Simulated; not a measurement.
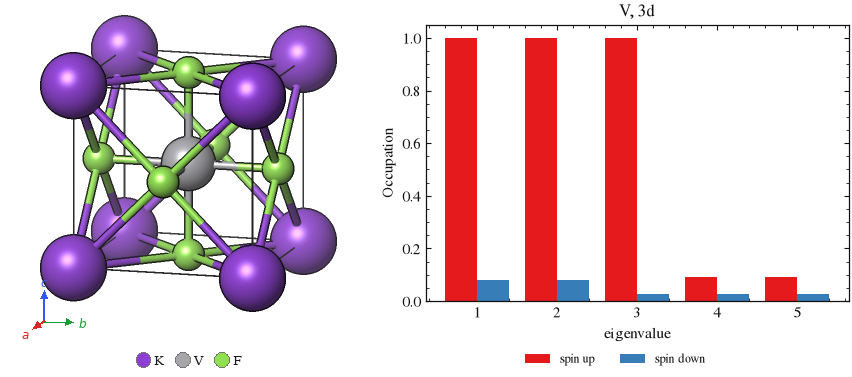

Eigenvalues of the local occupation matrix of the d shell (Löwdin-orthogonalised atomic projectors). The structure is drawn too.

System: KVF$_{3}$, space group Pm-3m (No. 221), 5 atoms in the cell, KVF3 type.

```xyz
5
Lattice="4.1310 0.0000 0.0000 0.0000 4.1310 0.0000 0.0000 0.0000 4.1310" Properties=species:S:1:pos:R:3 pbc="T T T"
K     0.0000    0.0000    0.0000
V     2.0655    2.0655    2.0655
F     2.0655    2.0655    0.0000
F     0.0000    2.0655    2.0655
F     2.0655    0.0000    2.0655
```

Computed with an electronic-structure code: DFT PBEsol+U, scalar-relativistic, plane waves, PAW, Ueff = 8 eV on V d, spin-polarised, 5×5×5 k mesh, 420 eV cutoff, Gaussian smearing of 0.05 eV.

> What configuration do these occupations show?

Counting eigenvalues over 0.6 as filled, V has 3 filled d states (d³), 3 up and 0 down; the eigenvalues sum to 3.4. The small eigenvalues come from mixing with neighbours' orbitals.

Start of the run: total moment held at first, then free. Such runs often end in metastable states, so this need not be the lowest one.

Run time: the run behind this (5 atoms in its input) needed 2.3 s of wall time on 4 threads of Arm Neoverse V1, with a peak memory of 0.39 GiB. The command was `dft run input.yaml --threads 4 --pin off --max-ram 6144MiB --backend cpu --events-out ev --progress --plain --runs-dir out`. The host was shared, and the program was a development build.
